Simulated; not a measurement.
# Geometry relaxation, with input and output: Sn₁₂SiO₂₄ (part 2 of 3)

The same run, continued: Sn₁₂SiO₂₄ (defect cell, 37 atoms in the cell); DFT PBE, scalar-relativistic, plane waves, PAW, spin-polarised; cutoff 420 eV, 2×2×1 k-mesh, Gaussian smearing of 0.05 eV, collinear spins. The structure derives from a Materials Project entry.

**Log, continued**
```
SCF iter   1: F=—  HF=-86540.053243 eV  |F-HF|=—  |Δ(HF+E_count)|=         —  Δρ=1.24e-3 (↑1.24e-3 ↓1.10e-3)  dr2=2.05e-2  dr2_m=9.85e-4  M=-0.000 μB ∫|m|=0.015 μB  β_m=0.30  ethr=7.24e-5  ⟨swp⟩=3.0  Hψ=2768  notcnv=0  defer=254
preconditioner: auto → Resta (q_TF=auto, 2.480 Å⁻¹)  ε∞=3.2  [insulator: Δε(μ)=0.499 eV  Ē_g=18.731 eV  σ=0.050 eV  W_gap=1.00  n_scr=140 (ndim 8)  ℏωp=27.9 eV  f_vac=0.177  D(μ)=0.00/eV (n_scr^D=0)  ε∞_Penn≈3.2]
spin=Collinear: Resta preconditioning applied to the charge; magnetization (m = ρ↑ − ρ↓) channel mixes plain (no charge-response kernel on spin).
SCF iter   2: F=—  HF=-86540.050516 eV  |F-HF|=—  |Δ(HF+E_count)|=   2.73e-3  Δρ=8.32e-4 (↑8.32e-4 ↓7.39e-4)  dr2=7.47e-3  dr2_m=5.34e-4  M=-0.000 μB ∫|m|=0.012 μB  β_m=0.52  ethr=6.49e-6  ⟨swp⟩=1.2  Hψ=1810  notcnv=0  defer=254
SCF iter   3: F=—  HF=-86540.049628 eV  |F-HF|=—  |Δ(HF+E_count)|=   8.88e-4  Δρ=2.58e-4 (↑2.58e-4 ↓2.38e-4)  dr2=9.28e-4  dr2_m=5.06e-5  M=-0.000 μB ∫|m|=0.006 μB  β_m=0.52  ethr=2.36e-6  ⟨swp⟩=2.0  Hψ=2442  notcnv=0  defer=254
SCF iter   4: F=—  HF=-86540.049584 eV  |F-HF|=—  |Δ(HF+E_count)|=   4.40e-5  Δρ=8.88e-5 (↑8.88e-5 ↓8.07e-5)  dr2=1.21e-4  dr2_m=7.44e-6  M=-0.000 μB ∫|m|=0.004 μB  β_m=0.65  ethr=2.94e-7  ⟨swp⟩=2.0  Hψ=2006  notcnv=0  defer=254
SCF iter   5: F=—  HF=-86540.049610 eV  |F-HF|=—  |Δ(HF+E_count)|=   2.64e-5  Δρ=2.87e-5 (↑2.83e-5 ↓2.87e-5)  dr2=1.75e-5  dr2_m=3.49e-7  M=0.000 μB ∫|m|=0.002 μB  β_m=0.64  ethr=3.83e-8  ⟨swp⟩=2.0  Hψ=2060  notcnv=0  defer=254
SCF iter   6: F=—  HF=-86540.050176 eV  |F-HF|=—  |Δ(HF+E_count)|=   5.66e-4  Δρ=1.57e-5 (↑1.57e-5 ↓1.53e-5)  dr2=4.41e-6  dr2_m=1.67e-7  M=0.000 μB ∫|m|=0.001 μB  β_m=0.64  ethr=5.54e-9  ⟨swp⟩=2.0  Hψ=2091  notcnv=0  defer=254
SCF iter   7: F=—  HF=-86540.050178 eV  |F-HF|=—  |Δ(HF+E_count)|=   1.27e-6  Δρ=6.32e-6 (↑6.32e-6 ↓6.31e-6)  dr2=6.61e-7  dr2_m=7.85e-8  M=0.000 μB ∫|m|=0.001 μB  β_m=0.72  ethr=1.40e-9  ⟨swp⟩=2.5  Hψ=2094  notcnv=0  defer=254
SCF iter   8: F=—  HF=-86540.050178 eV  |F-HF|=—  |Δ(HF+E_count)|=   7.94e-7  Δρ=3.83e-6 (↑3.83e-6 ↓3.83e-6)  dr2=2.36e-7  dr2_m=2.40e-8  M=0.000 μB ∫|m|=0.001 μB  β_m=0.69  ethr=2.09e-10  ⟨swp⟩=3.0  Hψ=2023  notcnv=0  defer=254
iter 9 did not close the SCF: its close was put off for a magnetic moment that had not settled (scf_convergence_deferred on its scf_iter line)
SCF iter   9: F=-86540.050179 eV  HF=-86540.050179 eV  |F-HF|=4.37e-10  |Δ(HF+E_count)|=   1.49e-7  Δρ=1.95e-6 (↑1.95e-6 ↓1.92e-6)  dr2=4.68e-8  dr2_m=8.46e-9  M=0.000 μB ∫|m|=0.000 μB  β_m=0.67  ethr=3.16e-11  ⟨swp⟩=5.0  Hψ=4446  notcnv=0
iter 10 did not close the SCF: its close was put off for a magnetic moment that had not settled (scf_convergence_deferred on its scf_iter line)
SCF iter  10: F=-86540.050179 eV  HF=-86540.050179 eV  |F-HF|=7.96e-9  |Δ(HF+E_count)|=   3.77e-8  Δρ=9.86e-7 (↑9.86e-7 ↓9.66e-7)  dr2=5.99e-9  dr2_m=3.41e-9  M=0.000 μB ∫|m|=0.000 μB  β_m=0.75  ethr=1.48e-11  ⟨swp⟩=2.0  Hψ=4252  notcnv=0
iter 11 did not close the SCF: its close was put off for a magnetic moment that had not settled (scf_convergence_deferred on its scf_iter line)
SCF iter  11: F=-86540.050179 eV  HF=-86540.050179 eV  |F-HF|=1.08e-9  |Δ(HF+E_count)|=   1.78e-8  Δρ=5.97e-7 (↑5.97e-7 ↓5.82e-7)  dr2=2.71e-9  dr2_m=1.08e-9  M=0.000 μB ∫|m|=0.000 μB  β_m=0.77  ethr=1.90e-12  ⟨swp⟩=1.0  Hψ=3897  notcnv=0
SCF iter  12: F=-86540.050179 eV  HF=-86540.050179 eV  |F-HF|=7.28e-11  |Δ(HF+E_count)|=   5.66e-9  Δρ=2.98e-7 (↑2.98e-7 ↓2.88e-7)  dr2=7.89e-10  dr2_m=2.45e-10  M=0.000 μB ∫|m|=0.000 μB  ethr=1.00e-12  ⟨swp⟩=1.0  Hψ=3762  notcnv=0
the starting moments were not kept: the SCF closed with an absolute magnetisation of 5.8e-5 μB, where they sum to 2 μB in size (4 sites). That is at most 0.1 of that sum. Measured as dr2_m measures the in/out step, that magnetisation stands 5.8e-10 eV from none, at or under the dr2_threshold of 1.0e-7 eV: it is no larger than a step whose dr2_m would equal this threshold.
SCF 19 converged in 12 iterations: F = -86540.050179 eV  dr2 = 7.89e-10
relax step  19: F+E_penalty+E_count = -86540.05017868 eV  Δ(F+E_penalty+E_count) = -4.882e-3 eV  max|allowed force component| = 4.740e-2 eV/Å  Δτ_max = 0.0287 Å  (12 SCF iters, accepted)
```

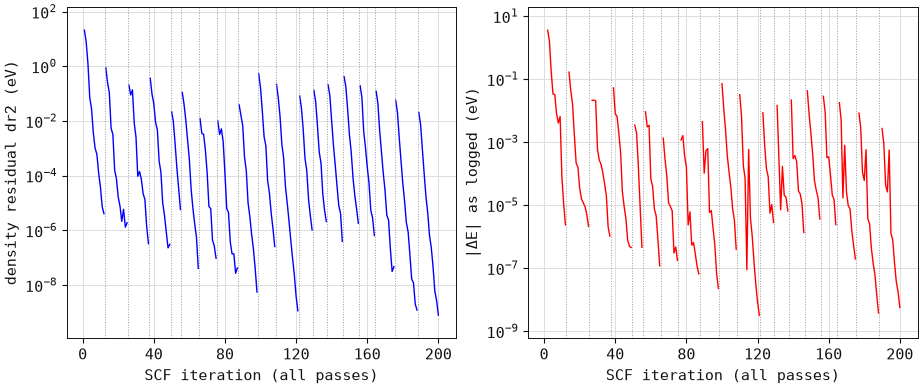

**Figure 1.** Convergence of the self-consistent field: density residual dr2 and size of the energy change against the SCF iteration. The dotted lines part the SCF passes of the relaxation: geometry steps, rejected trials and re-solves on a re-selected basis. The 19 passes take 6 to 13 iterations each, 200 in all.

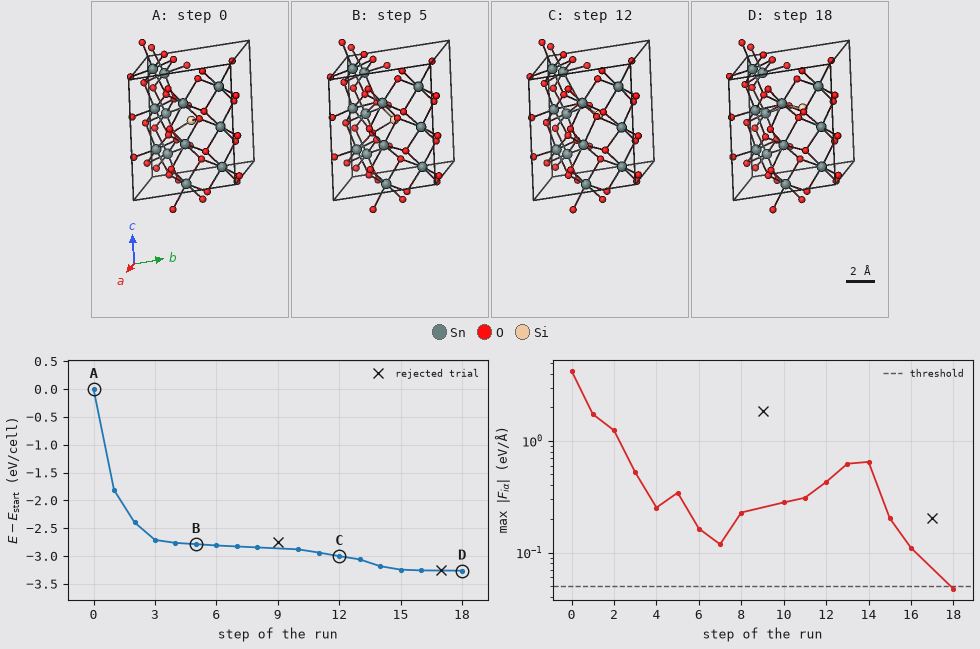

**Figure 2.** Frames of the relaxation (ball-and-stick view of the cell of the calculation (origin shifted), with bonded neighbours outside it, seen slightly off an axis) above the curves, on which the letters mark them (the first geometry is step 0 here and step 1 in the log).

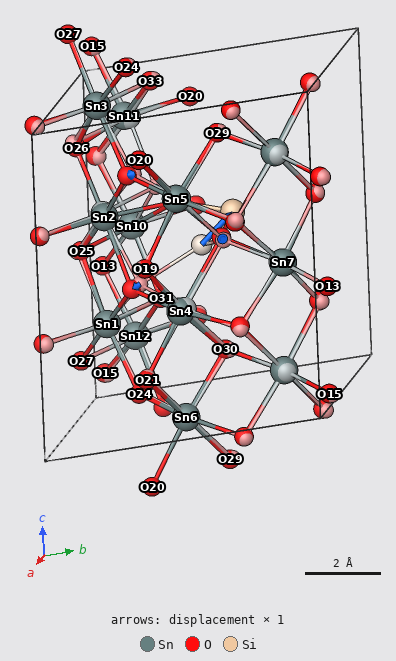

**Figure 3.** Start (faint) and end (solid) with the displacements as blue arrows, at true length (ball-and-stick view of the cell of the calculation (origin shifted), with bonded neighbours outside it, seen slightly off an axis). After 18 geometry steps the energy has fallen by 3.262 eV per cell of the calculation. Largest force component: 4.2 eV/Å at the start, 0.047 eV/Å at the end. The line search rejected the trial steps at points 9, 17 (counted from 0) and went back. The atom that moves furthest is Si37 (1.23 Å). Largest moves by element: Si 1.23 Å, O 0.99 Å, Sn 0.18 Å. The cell stays as it was. Among the contacts that change: O22–Si37 1.992 → 3.463 Å, Sn11–O32 2.044 → 2.955 Å, O32–Si37 2.438 → 1.652 Å, Sn10–O32 2.132 → 2.835 Å. New near contacts form: O32–Si37 (2.44 → 1.65 Å). Near contacts open: O22–Si37 (1.99 → 3.46 Å), Sn10–O32 (2.13 → 2.83 Å), Sn11–O32 (2.04 → 2.95 Å). Among the angles that change: Sn4–O28–Si37 75.9° → 121.3°, O14–Sn10–O32 78.0° → 97.4°, O31–Sn10–O32 101.9° → 84.0°. (Atoms are counted from 1 in the order of the input.)

```
SCF converged after 12 iterations
Magnetization: 0.0000 μB (158.0000 up, 158.0000 down)
Absolute magnetization: 0.0001 μB (∫|ρ↑−ρ↓|, with the PAW one-centre terms)
Spin contamination: 0.0000 ħ² per cell (⟨S²⟩ above its minimum at these occupations)
Per-site moments (μB) at R_I (Å): [(-2.1213981573370382e-9, 0.8537311946064424), (-1.5466215359673467e-9, 0.8443929077127148), (-5.43765405956258e-9, 0.8443073378318093), (-5.0571553607822436e-8, 0.839439111027955), (6.14929562619842e-8, 0.8374359667557056), (-2.752933727236885e-9, 0.8487280241512423), (-9.311302981464326e-9, 0.8395876418933844), (-3.939153873034721e-9, 0.8444732216023154), (-4.501575279817945e-9, 0.8529068793495909), (5.06116113818674e-8, 0.8658844506356022), (-2.8218214433315623e-8, 0.8566471139277332), (-7.46644548127884e-9, 0.8469890132972249), (3.472393890019615e-8, 0.8395876418933844), (2.3559130752591137e-8, 0.8444732216023154), (-3.675934897736422e-9, 0.8529068793495909), (1.0351511874975115e-7, 0.8537311946064424), (-1.035308353956466e-7, 0.8443929077127148), (2.1335780439037955e-8, 0.8443073378318093), (1.477212693001437e-9, 0.8475140864409686), (-5.339183000466142e-8, 0.8530268056369527), (1.744974211306458e-8, 0.8469890132972249), (-7.726260266707026e-8, 0.839439111027955), (7.086018267281022e-8, 0.8374359667557056), (4.1648710912971425e-9, 0.8487280241512423), (-3.303004067228485e-7, 0.8569116760191622), (1.7917193773367497e-7, 0.8582280277347881), (5.043495304389112e-8, 0.8681365863637777), (-6.173736431054057e-8, 0.7348645092790022), (-5.9302239630685477e-8, 0.8646074997405501), (4.497852668588384e-8, 0.8596763636058029), (3.2118304476377306e-8, 0.8670990131090153), (-5.894607587476927e-9, 0.681461086850785), (-4.153643519680356e-8, 0.8640745640947238), (-1.4234160951168504e-7, 0.8542431469271524), (1.8580999453662637e-7, 0.8535230085408659), (-2.999176115890199e-8, 0.8638173765642898), (-3.724551948625185e-8, 0.681461086850785)]
Free energy (F): -86540.050179 eV
Harris-Foulkes:  -86540.050179 eV  (|F-HF|=7.28e-11)
Internal energy: -86540.050179 eV  (E = F + TS)
E sigma→0 (E₀):  -86540.050179 eV
Fermi energy:    8.577356 eV
--- Per-component energies (eV) ---
  E_band       = -1741.685871
  E_kinetic    = 6514.536107
  E_local      = -29884.772966  (includes V_loc(G=0)·N_el)
  E_nonlocal   = 823.782296
  E_hartree    = 14768.407988
  E_xc         = -6385.916087
  E_vxc        = -3428.832420  (∫ρ·V_xc dr)
  E_paw        = -54059.466054  (= ΣΔE_a)
  E_vpaw       = -5303.272657  (= ΣTr[D̂ρ^β])
  E_aug_tail   = 0.058205  (compensation charges beyond the density's cutoff)
  E_ewald      = -18316.679667
  E_smearing   = -0.000000  (= −TS)
  E_closure    = -0.000000  (closes the sum)
  Σ components = -86540.050179   (vs F -86540.050179, Δ=0.00e0)
--- Forces (eV/Å), atoms counted from 1 ---
  atom   1  Sn     0.01760680    -0.00621431     0.02690770
  atom   2  Sn     0.00325037    -0.03512523    -0.00784181
  atom   3  Sn    -0.00060757    -0.00156317    -0.01868282
  atom   4  Sn    -0.00422747    -0.00384192     0.00371977
  atom   5  Sn    -0.00450119     0.00776979     0.00601262
  atom   6  Sn     0.00214374     0.01653064    -0.00906910
  atom   7  Sn     0.01650398    -0.00196037    -0.01524638
  atom   8  Sn    -0.00697107    -0.01149871    -0.00961906
  atom   9  Sn     0.00052307    -0.00725876     0.01913423
  atom  10  Sn    -0.02686122     0.02517176     0.00049990
  atom  11  Sn    -0.01091125    -0.00239892    -0.02689155
  atom  12  Sn    -0.01199032    -0.00799523     0.01787402
  atom  13  O      0.00933226     0.00078578     0.00318358
  atom  14  O     -0.00256808     0.00047793     0.00363116
  atom  15  O     -0.00494216     0.00544486    -0.00055486
  atom  16  O     -0.00579174    -0.00961017    -0.00607754
  atom  17  O     -0.00409951     0.00771424     0.00269214
  atom  18  O      0.00302635     0.01352981     0.00912112
  atom  19  O      0.01139997    -0.00882925     0.00098875
  atom  20  O     -0.00137707     0.00702398    -0.00432845
  atom  21  O     -0.00078403    -0.01197412    -0.00534135
  atom  22  O     -0.02136217     0.00253480     0.01856758
  atom  23  O     -0.00168566     0.00379769    -0.01389148
  atom  24  O      0.01032939    -0.00326610     0.00281228
  atom  25  O      0.00257789     0.00188154     0.01409037
  atom  26  O      0.00421099    -0.00853345     0.00172740
  atom  27  O     -0.00107328    -0.00002820    -0.00483188
  atom  28  O      0.02679869    -0.02167514    -0.00224030
  atom  29  O     -0.01384640    -0.00597709     0.00262440
  atom  30  O      0.00108608     0.00787180    -0.01838469
  atom  31  O      0.00258501    -0.00433929    -0.01918216
  atom  32  O     -0.00971475     0.00158774     0.00247770
  atom  33  O      0.00696708     0.00380672     0.00816250
  atom  34  O     -0.00593633     0.00391563    -0.00710512
  atom  35  O      0.00735215    -0.00168324     0.01709451
  atom  36  O      0.01355025    -0.00346240     0.00822037
  atom  37  Si     0.00000978     0.04739557    -0.00026077
  max |Σ_I F_I| component: 7.21e-6 eV/Å
--- Relaxed structure (19 steps of the walk, 17 accepted, 0 SCFs on fresh bases) ---
  F+E_penalty+E_count = -86540.05017868 eV   max|allowed force component| = 4.740e-2 eV/Å
  atoms:
    - { symbol: Sn, position: [0.18299270943857066, 0.4816378711259593, 0.05304024550582784] }
    - { symbol: Sn, position: [0.19935755400922736, 0.49094083436397307, 0.3825083703912335] }
    - { symbol: Sn, position: [0.18255287000852627, 0.4765793673244555, 0.721849405493157] }
    - { symbol: Sn, position: [0.4926264948401644, 0.8086105810528141, 0.1087259193739212] }
    - { symbol: Sn, position: [0.48933276529589154, 0.8078117407098034, 0.45315738888919893] }
    - { symbol: Sn, position: [0.4825595252078495, 0.8117738741606874, 0.7827845603324977] }
    - { symbol: Sn, position: [0.5166047896676893, 0.18988941498008508, 0.21311827011132645] }
    - { symbol: Sn, position: [0.5098441011163376, 0.1747205449306972, 0.5515161420284401] }
    - { symbol: Sn, position: [0.5102426015195729, 0.17729738863223823, 0.8837829322823361] }
    - { symbol: Sn, position: [0.8144055628386259, 0.5150950309248362, 0.2784095129263513] }
    - { symbol: Sn, position: [0.8095950184656444, 0.5018121877154864, 0.6152501633893738] }
    - { symbol: Sn, position: [0.8204625459514403, 0.5131376717007492, 0.9422686528554751] }
    - { symbol: O, position: [0.7025849063585409, 0.382638779722991, 0.15058649622376966] }
    - { symbol: O, position: [0.6950701211874268, 0.3703463629545778, 0.4873811533196637] }
    - { symbol: O, position: [0.6991170022224718, 0.3731114535997068, 0.8230904182500067] }
    - { symbol: O, position: [0.3727719351480519, 0.2862912459928883, 0.05520182855379514] }
    - { symbol: O, position: [0.3784326232658243, 0.28970778930553254, 0.38498123498396] }
    - { symbol: O, position: [0.372122943739875, 0.28524352765828, 0.7237343194865167] }
    - { symbol: O, position: [0.6165006952946057, 0.7102722915658188, 0.27630692111335964] }
    - { symbol: O, position: [0.628559363863014, 0.7065360608774915, 0.6119790822797724] }
    - { symbol: O, position: [0.6273422094876927, 0.7020696992096326, 0.9393621129416077] }
    - { symbol: O, position: [0.32117288758234697, 0.6028991861761126, 0.17032582208598296] }
    - { symbol: O, position: [0.3189433019157186, 0.6020584699846887, 0.5179602208593503] }
    - { symbol: O, position: [0.3018775398345167, 0.6101231214409376, 0.8451385063396927] }
    - { symbol: O, position: [0.05658420014921037, 0.37496292575021795, 0.26716238727517905] }
    - { symbol: O, position: [0.05535324132455757, 0.3718623894443772, 0.583167257800132] }
    - { symbol: O, position: [0.05162765294973343, 0.3577063350555953, 0.9310541385588857] }
    - { symbol: O, position: [0.3286378803071922, 0.9353345394710869, 0.2875053477897871] }
    - { symbol: O, position: [0.3604073802900065, 0.9403786764366406, 0.61292385958413] }
    - { symbol: O, position: [0.3612142765956196, 0.9392422778464538, 0.9504152365277129] }
    - { symbol: O, position: [0.9501646489884481, 0.634349871040099, 0.06668844926367518] }
    - { symbol: O, position: [1.043490804236718, 0.7232755063357752, 0.3687036450191859] }
    - { symbol: O, position: [0.9499244189089153, 0.6276204714788953, 0.733324820753352] }
    - { symbol: O, position: [0.6273262647700846, 0.04741864761115622, 0.05837084899129401] }
    - { symbol: O, position: [0.6256079154665325, 0.04411038913010279, 0.3779356349113359] }
    - { symbol: O, position: [0.6316571979457779, 0.04631001700565873, 0.7209263483356516] }
    - { symbol: Si, position: [0.0943041673075809, 0.9345997282834997, 0.3212574335730616] }
--- Löwdin populations: 37 sites ---
  site symbol       q [e]    m [muB]
     0     Sn     12.3196    -0.0000
     1     Sn     12.3407    -0.0000
     2     Sn     12.3110    -0.0000
     3     Sn     12.3453    -0.0000
     4     Sn     12.3418     0.0000
     5     Sn     12.3219    -0.0000
     6     Sn     12.3227    -0.0000
     7     Sn     12.3550    -0.0000
     8     Sn     12.3155    -0.0000
     9     Sn     12.5625     0.0000
    10     Sn     12.4847    -0.0000
    11     Sn     12.3269    -0.0000
    12      O      6.7968     0.0000
    13      O      6.7819     0.0000
    14      O      6.7950    -0.0000
    15      O      6.7961     0.0000
    16      O      6.7970    -0.0000
    17      O      6.7998     0.0000
    18      O      6.7876    -0.0000
    19      O      6.7956    -0.0000
    20      O      6.8002     0.0000
    21      O      6.8068    -0.0000
    22      O      6.8048     0.0000
    23      O      6.8019     0.0000
    24      O      6.7734    -0.0000
    25      O      6.7753     0.0000
    26      O      6.7850     0.0000
    27      O      6.7565    -0.0000
    28      O      6.7834    -0.0000
    29      O      6.7859     0.0000
    30      O      6.7787     0.0000
    31      O      6.7534     0.0000
    32      O      6.7746    -0.0000
    33      O      6.7737    -0.0000
    34      O      6.7784     0.0000
    35      O      6.7844    -0.0000
    36     Si      3.0813     0.0000
  spilling = 0.005396 (of n_electrons = 316.000000)
settings of this run that can trade accuracy for cost: output.eigenvalues: false. Do not mix this run's numbers with those of runs without the same settings; the input reference describes each key
```

The run behind this (37 atoms in its input) took 8.5 min of wall time on 4 threads of Arm Neoverse V1, with a peak memory of 2.5 GiB. The command was `dft run input.yaml --threads 4 --pin off --max-ram 10240MiB --backend cpu --events-out ev --progress --plain --runs-dir out`. The host was shared, and the program was a development build.
